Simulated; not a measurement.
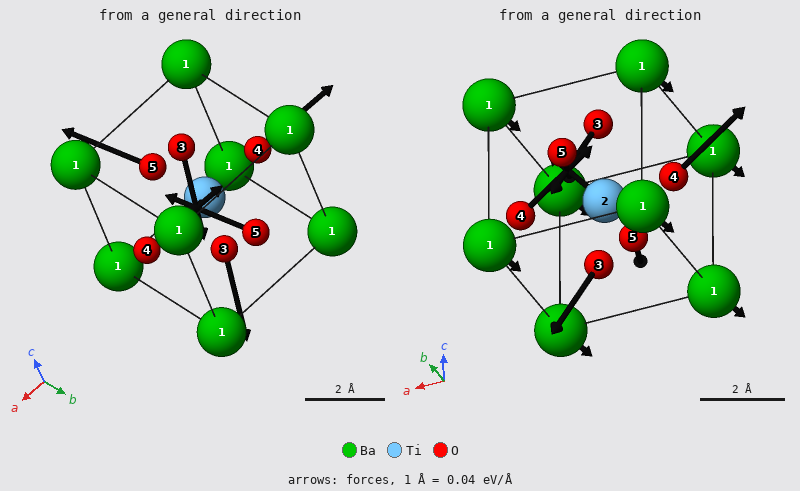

Spheres-only drawing of the structure, looking from two general directions. The wireframe shows the simulation cell. The arrows are the computed forces on the atoms.

System: BaTiO3. Run with DFT, PBE with spin-orbit coupling, plane waves, PAW and these settings: plane-wave cutoff 420 eV, k-points on a 6×6×6 grid, no moments seeded, so the run stays non-magnetic, spinor wavefunctions.

> Is the structure at rest?

No. The atoms still feel forces of up to about 0.09 eV/Å, above a usual threshold of 0.01 to 0.03 eV/Å.

> Find the atom with the largest force.

All O atoms, about 0.09 eV/Å.

The structure comes from a structure as deposited in the Crystallography Open Database. Earlier steps of the study may have refined or changed the cell and positions. The program was used for an electronic-structure calculation on it.

Cost: the run behind this (5 atoms in its input) needed 27 s of wall time on one NVIDIA H100 GPU, with 2 threads of AMD EPYC 7R13 (Zen 3). The host was shared, and the program was a development build.
